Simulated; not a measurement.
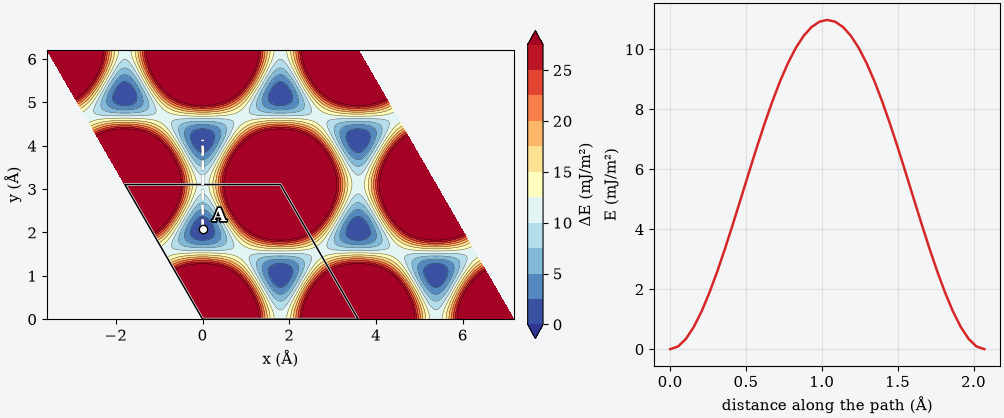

A bilayer of two Ti₂Te₂P sheets, the upper one turned by 180 degrees about the normal (10 atoms in the cell). 
- The upper layer of a bilayer is slid over the lower one; relaxed at each slide: nothing; the origin of the map has Te6 above Te5; the distance between the facing planes is held at 3.73 Å.
- Places are given modulo a cell vector. The map is drawn in real space over the plane of the slide.
- The grid has 6 × 6 points; 7 points were computed and 29 follow by symmetry.
- All energies are given in mJ/m² relative to the lowest grid point.
- At a held distance the lowest stacking need not be the one that binds best once the distance relaxes.
- Level of theory: DFT PBE+D3(BJ), scalar-relativistic, plane waves, PAW. Settings: cutoff 420 eV, k-mesh 9×9×1, gaussian smearing 0.1 eV, no spin polarisation.

The picture shows filled contours, a line along the lowest path, the outline of one cell of the 2 × 2 shown, one colour for all values above the top of the scale, the energy along the path at the right, the start A. Between grid points the surface is interpolated.

### Describe the path and its barrier.

The easiest path leads from the well at (2/6, 4/6) of the cell vectors to a well of about the same depth at (4/6, 2/6) of the cell vectors. Its highest point lies about 11 mJ/m² above the bottom of the first well on the interpolated surface, at (3/6, 0/6) of the cell vectors. This is the barrier on the constrained surface; relaxing the other coordinates would change it.

Run time: the run behind this (10 atoms in its input) took 6.4 min on one thread of Intel Xeon Platinum 8259CL (Skylake/Cascade Lake). Launch command: `dft run input.yaml --threads 1 --pin off --max-ram 3072MiB --backend cpu --events-out ev --progress --plain --runs-dir out`. The host was shared, and the program was a development build.
